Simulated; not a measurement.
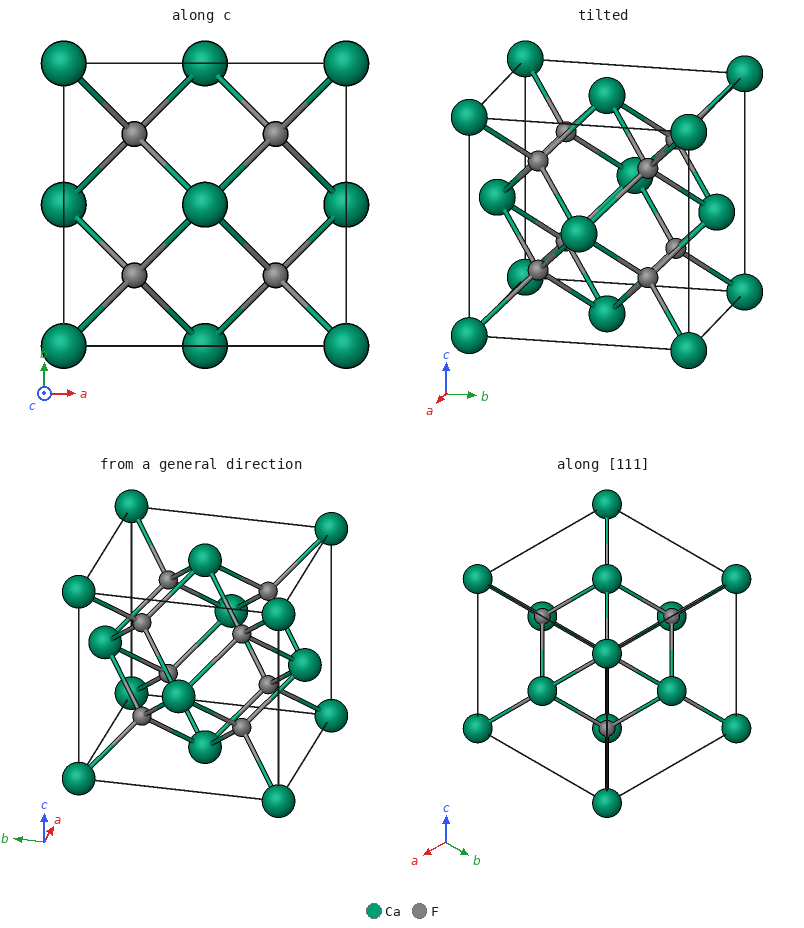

An orthographic ball-and-stick view of the structure, along the c axis, slightly off an axis, from a general direction and along [111]. Thin lines show the conventional unit cell, with boundary atoms drawn in all their periodic places.

**What is the formula unit?**

CaF₂. The cell holds 4 Ca, 8 F, counting shared atoms by their share.

**State the lattice type.**

Face-centred cubic.

**Which of the 230 space groups is it?**

Fm-3m (No. 225), with Ca on 4a and F on 8c.

**What structure family is shown?**

Fluorite (CaF₂ type).

**What surrounds each F atom?**

Each F has four Ca in a tetrahedral arrangement.

Starting structure: a structure listed in the Materials Project. Earlier steps of the study may have refined or changed the cell and positions. It was run through an electronic-structure code as a DFT input.

Cost: the r2SCAN+rVV10 single point behind this (3 atoms in its input) needed 2.7 s (wall time) on 2 threads of AMD EPYC 7R13 (Zen 3), with a peak memory of 0.6 GiB. The host was shared with other jobs. The program was a development build.
